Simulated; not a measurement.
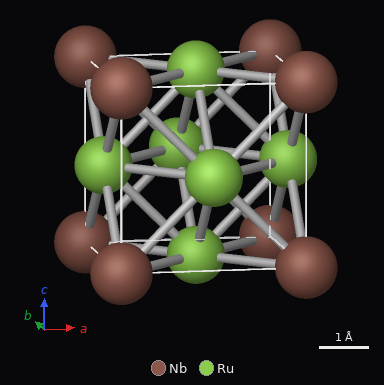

The image is a ball-and-stick drawing of a crystal, viewed slightly off an axis. The conventional unit cell is outlined; an atom on or near a face, edge or corner is repeated at each equivalent position.

NbRu3, Cu₃Au (L1₂) type, space group Pm-3m (No. 221), a = 3.894 Å, b = 3.894 Å, c = 3.894 Å, α = 90.00°, β = 90.00°, γ = 90.00°. Origin of the cell: a structure as deposited in the Crystallography Open Database. Earlier steps of the study may have refined or changed the cell and positions. A calculation with the program used it as input.

This one geometry was computed with an electronic-structure code (DFT, plane waves, PAW) at four levels of theory: PBEsol, PBE with spin-orbit coupling, PBE and r2SCAN.

Q: Which level gives the highest pressure at this volume, and what does that say about its equilibrium volume?

A: Highest: PBE with spin-orbit coupling (0.1 GPa) and PBE (0.0 GPa), which points to the largest equilibrium volume. Lowest, with the smallest volume: PBEsol (-9.1 GPa). Levels within 0.5 GPa of each other can't be told apart.

Q: How does the band gap change with the level of theory?

A: All levels give a metal.

Q: Collect the results in a table.

A:
| level | cutoff (eV) | k-mesh of the run's cell | gap (eV) | pressure (GPa) |
| --- | --- | --- | --- | --- |
| PBEsol | 420 | 12×12×12 | metal | -9.1 |
| PBE with spin-orbit coupling | 420 | 12×12×12 | metal | 0.1 |
| PBE | 420 | 12×12×12 | metal | 0.0 |
| r2SCAN | 500 | 12×12×12 | metal | -4.8 |

Gaps are taken on the k-mesh, the band path or extra points of each run.

Wall times with 4 atoms in the input: PBE single point, 50 s; PBEsol single point, 51 s; r2SCAN single point, 80 s; PBE single point with spin-orbit coupling, 92 s. They ran on one thread of Intel Xeon Platinum 8259CL (Skylake/Cascade Lake). Launch command: `dft run input.yaml --threads 1 --pin off --max-ram 2560MiB --backend cpu --events-out ev --progress --plain --runs-dir out`. Each time covers all that its run computed. The hosts were shared, so the times are rough. The program was a development build.
